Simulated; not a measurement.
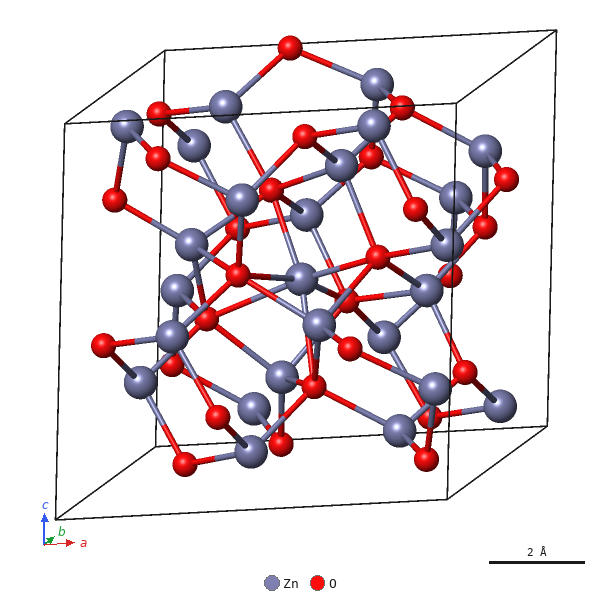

The crystal in a ball-and-stick representation, seen slightly off an axis. The parallelepiped is the supercell. The host is ZnO, in a cell of 48 sites, and the cell carries a charge of +2.

> Where does the cell differ from the host, and how?

An interstitial zinc atom. It is bonded to six O in a distorted octahedral arrangement at about 2.0 to 2.4 Å. Some metal-metal contacts may not be counted.

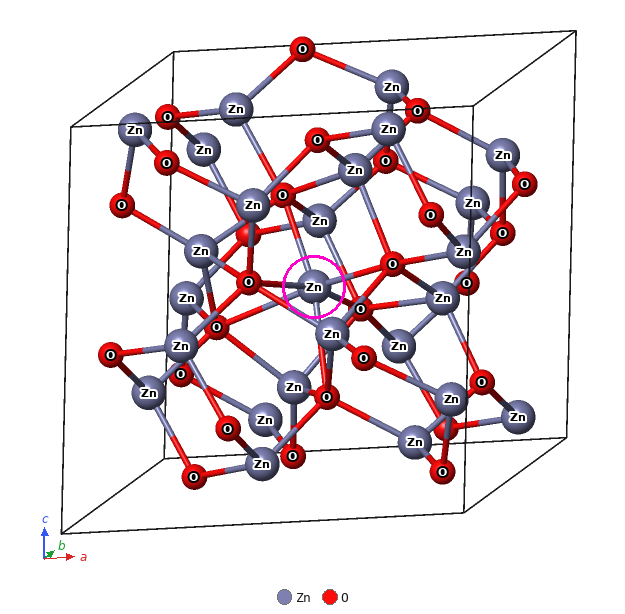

The same cell with a ring at the defect's site.

The atoms were relaxed in the host's cell with DFT PBE, scalar-relativistic, plane waves, PAW.

The PBE relaxation behind this (49 atoms in its input) took 74 s of wall time on 4 threads of Arm Neoverse V1, with a peak memory of 1.8 GiB. The machine was shared, so the time is rough. The program was a development build.
